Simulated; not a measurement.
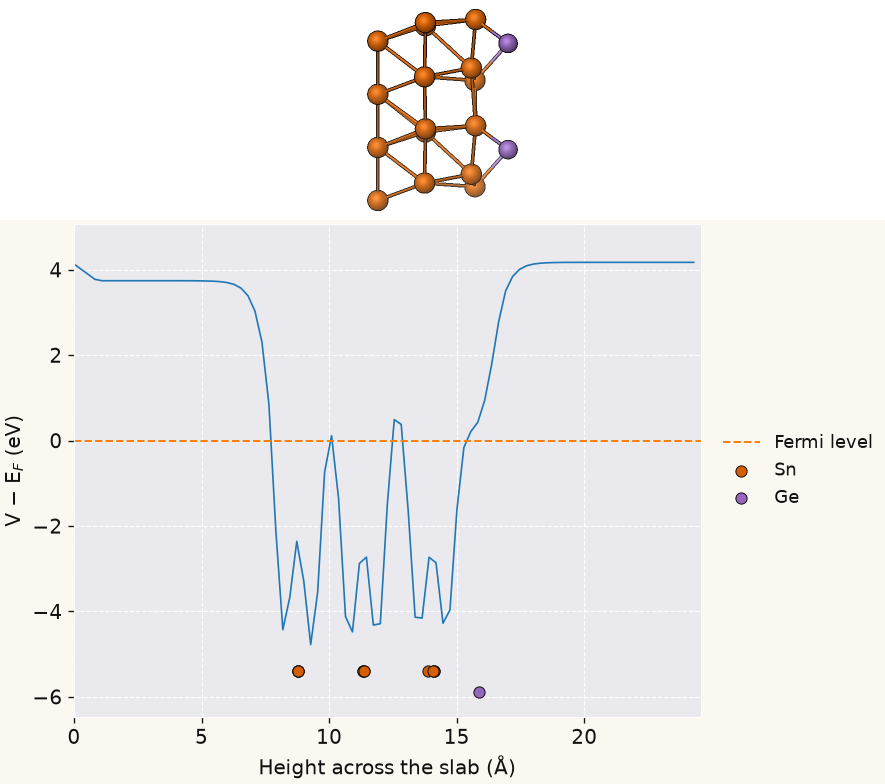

What does the plot show?

Plane-averaged electrostatic potential energy of an electron across the slab; circles at the bottom mark the heights of the atoms (positions after relaxation). The structure is drawn too. System: a (101) slab cut from Sn (I4/mmm), of composition Sn12Ge (not the bulk's), ended by Sn planes, 13 atoms in the cell. Method: DFT PBE, scalar-relativistic, plane waves, PAW, no spin polarisation, 5×5×1 k mesh, 420 eV cutoff, Gaussian smearing of 0.1 eV.

The work function is 4.17 eV at the right face and 3.74 eV at the left. The vacuum level is 0.43 eV higher at the right than at the left, so the slab carries a dipole along its normal; the ramp in the vacuum, at or near the edge of the plot, is the dipole correction that keeps each side flat. The outermost atoms are 7.1 Å apart, which leaves 17.5 Å of vacuum in a cell 24.6 Å high.

Cost: the PBE relaxation behind this (13 atoms in its input) needed 5.7 min on 2 threads of AMD EPYC 9R45 (Zen 5), with a peak memory of 2 GiB. The host was shared, so the time is rough. The program was a development build.
